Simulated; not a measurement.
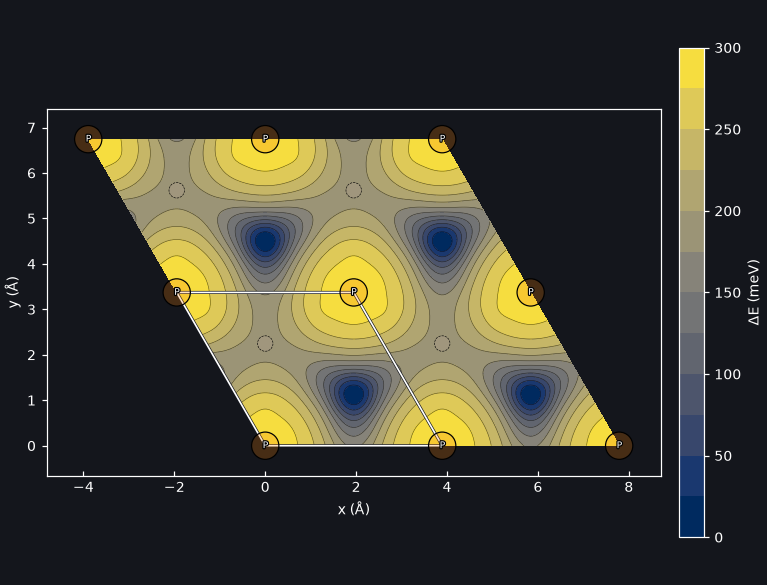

Energy landscape of Mg on an AlP(111) slab cut from the F-43m phase, its upper half relaxed before the scan (16 atoms of substrate and one adsorbate in a 2 × 2 cell). Mg is moved over the surface cell; relaxed at each place: the height of the adsorbate's atoms; substrate rigid; the origin of the map has the adsorbate above P9. Places are given modulo a cell vector. The map is drawn in real space over the plane of the surface. The scan uses a 6 × 6 grid; 10 points were computed and 26 follow by symmetry. Places are given in fractions of the 1 × 1 surface cell. Energies are in meV, from the lowest grid point. Computed with an electronic-structure code, DFT PBE, scalar-relativistic, plane waves, PAW. Settings: cutoff 420 eV, k-mesh 6×6×1, gaussian smearing 0.05 eV, no spin polarisation.

In the figure: filled contours, labelled circles for the atoms of the top layer and small ones for the second layer, the outline of one cell of the 2 × 2 shown. Between grid points the surface is interpolated. 

Summarise what can be read from the map.

Answer. The lowest grid point is at a threefold hollow, (4/6, 2/6) of the cell vectors. The highest grid point, the top site over a surface P atom, (0/6, 0/6) of the cell vectors, lies 290 meV above the lowest. On the interpolated surface the easiest way out of the lowest well to its copy in the next cell or period passes a barrier of about 192 meV. At the lowest point the adsorbate has 3 P at 2.85 Å as nearest neighbours, at the highest 1 P at 3.38 Å. Its relaxed height above the top atom is 1.75 Å at the lowest and 3.38 Å at the highest point.

The values on the grid:

```
second ↓, first →  0/6  1/6  2/6  3/6  4/6  5/6
              5/6  278  254  203  203  254  278
              4/6  228  203  192  203  228  239
              3/6  171  203  203  171  133  133
              2/6  228  254  228  133    0  133
              1/6  278  278  239  133  133  239
              0/6  290  278  228  171  228  278
```

Each point was launched as `dft run input.yaml --threads 1 --pin off --max-ram 3072MiB --backend cpu --events-out ev --progress --plain --runs-dir out`. Time for the 10 points that were run: 45 min on 1 thread of Arm Neoverse V1 (shared host).

PAW datasets: the set soft_1.
